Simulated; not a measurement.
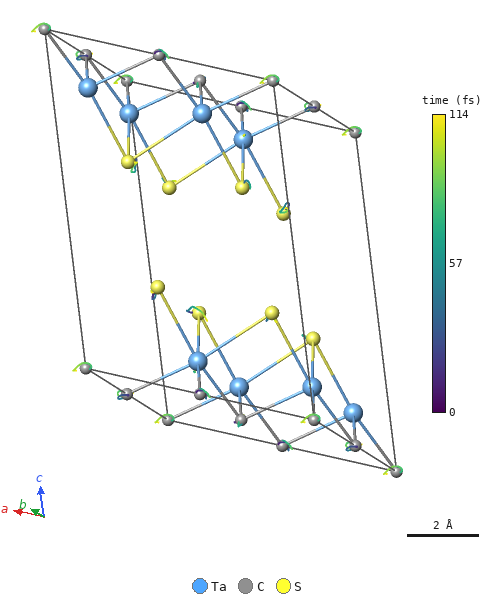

A Born-Oppenheimer molecular dynamics run of a 20-atom cell of Ta₂CS₂ (set up in R-3m), 114 fs long. Lines trace each atom's path, coloured by time; spheres stand at the starting positions. Seen from a free direction in the reduced simulation cell.

Method: DFT PBEsol, scalar-relativistic, plane waves, PAW. Run with plane-wave cutoff 420 eV; k-point mesh 3 × 3 × 4; Fermi-Dirac smearing 0.19 eV; volume 1.1 times that of the reference cell; Langevin thermostat (NVT); set temperature 2200 K; time step 2 fs; friction 0.02 per fs.

Input
```yaml
crystal:
  lattice:
    - [-6.7074951669, 0.0, 0.0]
    - [-3.3537475835, 5.8088612103, 0.0]
    - [-3.3537475835, 1.9362870701, -8.9512259047]
  atoms:
    - { symbol: Ta, position: [0.1213547094, 0.6213547094, 0.1359358718] }
    - { symbol: Ta, position: [0.1213547094, 0.1213547094, 0.1359358718] }
    - { symbol: Ta, position: [0.6213547094, 0.6213547094, 0.1359358718] }
    - { symbol: Ta, position: [0.6213547094, 0.1213547094, 0.1359358718] }
    - { symbol: Ta, position: [0.8786452906, 0.3786452906, 0.8640641282] }
    - { symbol: Ta, position: [0.8786452906, 0.8786452906, 0.8640641282] }
    - { symbol: Ta, position: [0.3786452906, 0.3786452906, 0.8640641282] }
    - { symbol: Ta, position: [0.3786452906, 0.8786452906, 0.8640641282] }
    - { symbol: C, position: [0.5, 0.0, 1.0] }
    - { symbol: C, position: [0.5, 0.5, 0.0] }
    - { symbol: C, position: [0.0, 0.0, 1.0] }
    - { symbol: C, position: [0.0, 0.5, 0.0] }
    - { symbol: S, position: [0.2742261621, 0.7742261621, 0.6773215136] }
    - { symbol: S, position: [0.2742261621, 0.2742261621, 0.6773215136] }
    - { symbol: S, position: [0.7742261621, 0.7742261621, 0.6773215136] }
    - { symbol: S, position: [0.7742261621, 0.2742261621, 0.6773215136] }
    - { symbol: S, position: [0.7257738379, 0.2257738379, 0.3226784864] }
    - { symbol: S, position: [0.7257738379, 0.7257738379, 0.3226784864] }
    - { symbol: S, position: [0.2257738379, 0.2257738379, 0.3226784864] }
    - { symbol: S, position: [0.2257738379, 0.7257738379, 0.3226784864] }
basis:
  ecutwfc: 420
kpoints:
  mp_grid: { grid: [3, 3, 4], shift: [0.0, 0.0, 0.5] }
hamiltonian:
  xc: pbesol
scf:
  occupations: { method: fermi_dirac, width: 0.1896 }
  lower_state_search: "off"
  convergence: { dr2_threshold: 1.0e-07 }
output:
  forces: true
  stress: true
md:
  timestep: 2.0
  n_steps: 57
  ensemble: nvt_langevin
  temperature: 2200.0
  initial_velocities: maxwell_boltzmann
  seed: 41164
  friction: 0.02
```

Command:
```bash
dft run input.yaml --threads 4 --pin off --max-ram 2560MiB --backend cpu --events-out ev --progress --plain --runs-dir out
```

Q: Describe the motion.

A: Root-mean-square distances from the starting positions over the second half, with the common drift of all atoms taken out: S 0.28 Å, Ta 0.25 Å, C 0.24 Å. The run lasts only 114 fs, too short to tell vibration from diffusion.

The run took 11 min on 4 threads of Intel(R) Xeon(R) Processor @ 2.30GHz (shared host), peak memory 1.7 GiB.
